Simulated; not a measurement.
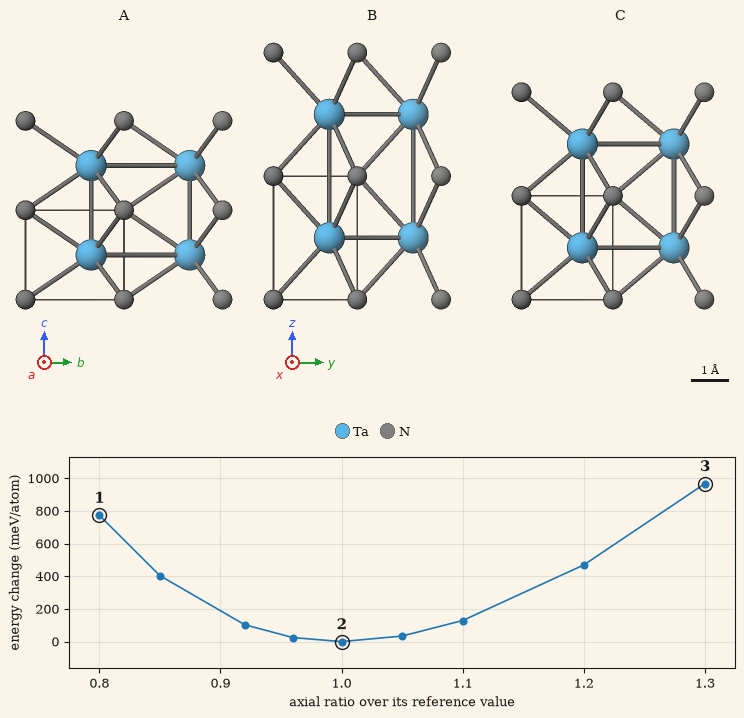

Energy scan for a crystal of TaN (P-6m2), in which the ratio of the cell's length along z to its lengths across, counted as 1 for the reference, is changed at fixed volume (a c/a path), with the atoms kept at their fractional coordinates. x, y and z are the Cartesian axes of the input. The frames are shuffled; the numbered points of the plot belong to them. A ball-and-stick model of the cell of the calculation, repeated 3 × 2 × 2 with one cell outlined, seen along the a axis.

The calculation used DFT PBEsol, scalar-relativistic, plane waves, PAW. (plane-wave cutoff 420 eV; k-point mesh 24 × 24 × 24; occupations gaussian; smearing width 0.15 eV; no spin polarisation). Energies (free energies at the smearing named) are counted from the relaxed crystal.

Q: Match the frames to the points.

A: Point 1 is frame A (the relative ratio 0.80, 774 meV/atom); 2 is frame C (the relative ratio 1.00, 0 meV/atom); 3 is frame B (the relative ratio 1.30, 968 meV/atom). The lowest computed point lies at the relative ratio 1.00 (0 meV/atom). At the ends of the scan the energy is 774 meV/atom (0.80) and 968 meV/atom (1.30). The distortion keeps the space group P-6m2. At the relative ratio 1.30 the cell of the drawing goes a 2.924 → 2.679 Å, b 2.924 → 2.679 Å, c 2.871 → 3.419 Å.

Timing: 9 of the runs behind this (PBEsol single point; inputs of 2 atoms) took 8.4 to 13 s of wall time each (median 12 s), on one thread of Intel Xeon 6975P-C (Granite Rapids). Launch command: `dft run input.yaml --threads 1 --pin off --max-ram 2560MiB --backend cpu --events-out ev --progress --plain --runs-dir out`. The hosts were shared, so the times are rough. The program was a development build.
